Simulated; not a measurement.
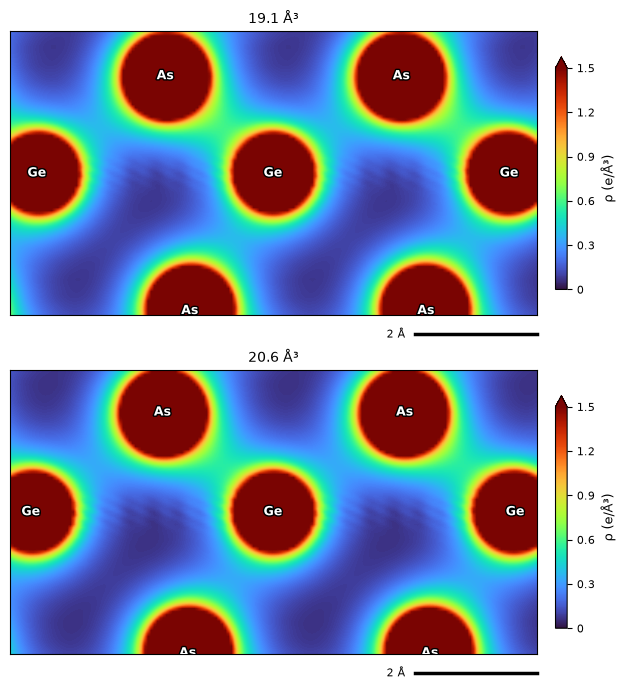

GeAs. The valence charge density (pseudo) of cells scaled evenly to different volumes (given per atom above each panel), on the (11̄0) plane of each (indices in the axes of the cell below), at one length scale and on one colour scale.

Computed without spin polarisation.

These are results of DFT, PBE, PAW with the program's default frozen-core files, scalar-relativistic, not measurements.

Core electrons are frozen (PAW), and the valence fields are smoothed inside the atomic spheres.

The largest cell:

```cif
data_structure
_symmetry_space_group_name_H-M 'P 1'
_symmetry_Int_Tables_number 1
_cell_length_a 3.9572
_cell_length_b 3.9572
_cell_length_c 3.9572
_cell_angle_alpha 123.505
_cell_angle_beta 123.505
_cell_angle_gamma 84.029
_cell_volume 41.25
loop_
_atom_site_label
_atom_site_type_symbol
_atom_site_fract_x
_atom_site_fract_y
_atom_site_fract_z
_atom_site_occupancy
Ge1 Ge 0.00000 0.00000 0.00000 1
As1 As 0.41400 0.41400 0.00000 1
```

| volume (Å³/atom) | Ge–As contact in the plane (Å) | ρ at its midpoint (e/Å³) | pressure (GPa) | 
| --- | --- | --- | --- |
| 19.12 | 2.374 | 0.600 | 8.4 | 
| 20.12 | 2.414 | ? | ? | 
| 20.63 | 2.434 | 0.547 | 1.6 | 

### What values belong in the row with question marks?

Over the known rows ln ρ falls by 1.54 per Å of Ge–As distance (the line through the two), which gives 0.564 e/Å³ at 2.414 Å; the calculation gives 0.564 e/Å³. For the pressure, a straight line in volume between the neighbouring rows gives 3.9 GPa; the calculation gives 3.6.

Run times: 3 timed runs behind this (inputs of 2 atoms) took 24 to 52 s of wall time each, on one thread of Arm Neoverse V1. Launch command: `dft run input.yaml --threads 1 --pin off --max-ram 2048MiB --backend cpu --events-out ev --progress --plain --runs-dir out`. The hosts were shared with other jobs. The program was a development build.
